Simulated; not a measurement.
Consider La$_{3}$InN.

Space group Pm-3m.

Input file:

```
crystal:
  lattice:
    - [5.1275, 0.0, 0.0]
    - [0.0, 5.1275, 0.0]
    - [0.0, 0.0, 5.1275]
  atoms:
    - { symbol: La, position: [0.5, 0.5, 0.0] }
    - { symbol: La, position: [0.0, 0.5, 0.5] }
    - { symbol: La, position: [0.5, 0.0, 0.5] }
    - { symbol: In, position: [0.0, 0.0, 0.0] }
    - { symbol: "N", position: [0.5, 0.5, 0.5] }
basis:
  ecutwfc: 500
  fft_grid_basis: typed
kpoints:
  mp_grid: { grid: [6, 6, 6] }
hamiltonian:
  xc: r2scan
  pseudopotentials: { kind: paw }
scf:
  occupations: { method: gaussian, width: 0.05 }
output:
  forces: true
  stress: true
  eigenvalues: true
  bader: true
  write_density: true
  volumetric_format: npy
  elf: true
```

Run with:

```sh
dft run input.yaml --threads 2 --pin off --max-ram 4096MiB --backend cpu --events-out ev --progress --plain --runs-dir out
```

The picture shows the conventional cell (a = 5.13 Å, b = 5.13 Å, c = 5.13 Å, α = 90.00°, β = 90.00°, γ = 90.00°).

Theory: DFT r2SCAN, scalar-relativistic, plane waves, PAW.

### What will a map of ρ − Σ ρ(atoms) show?

La–N (2.56 Å): Δρ is +0.02 e/Å³ at the midpoint.
Over the whole cell, outside the masked cores, the largest gain lies at the edge of the masked core of N, and the largest loss lies at the edge of the masked core of In.
In all about 0.25 e an atom is rearranged against the free atoms.
Bader charges: La +1.27, In −1.94 and N −1.86 e.

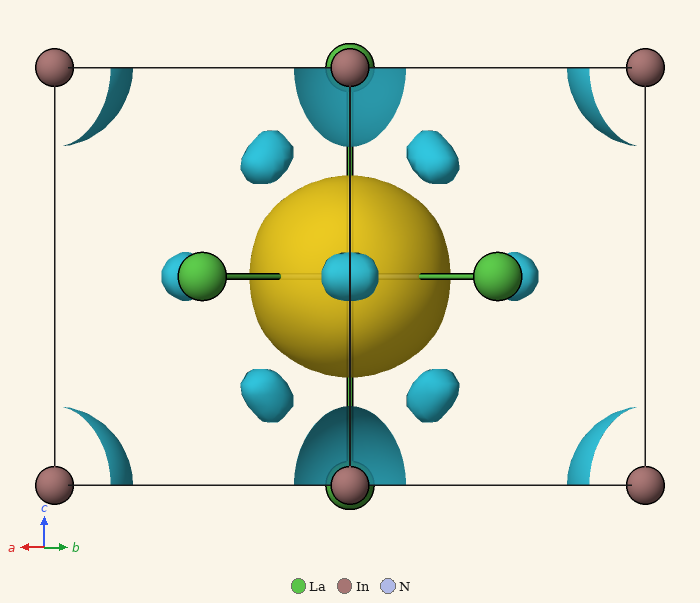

Computed deformation density: yellow surfaces at +0.03 and cyan ones at −0.03 e/Å³, in the conventional cell seen along [110] (the regions close to the nuclei are left out).

Cores are masked to 1.0 Å (La), 0.9 Å (In) and 0.6 Å (N).

Core electrons are frozen (PAW), so the fields are smoothed inside the atomic spheres.

Cost: the run behind this (5 atoms in its input) needed 36 s of wall time on 2 threads of Arm Neoverse N1, with a peak memory of 0.72 GiB. The host was shared, and the program was a development build.
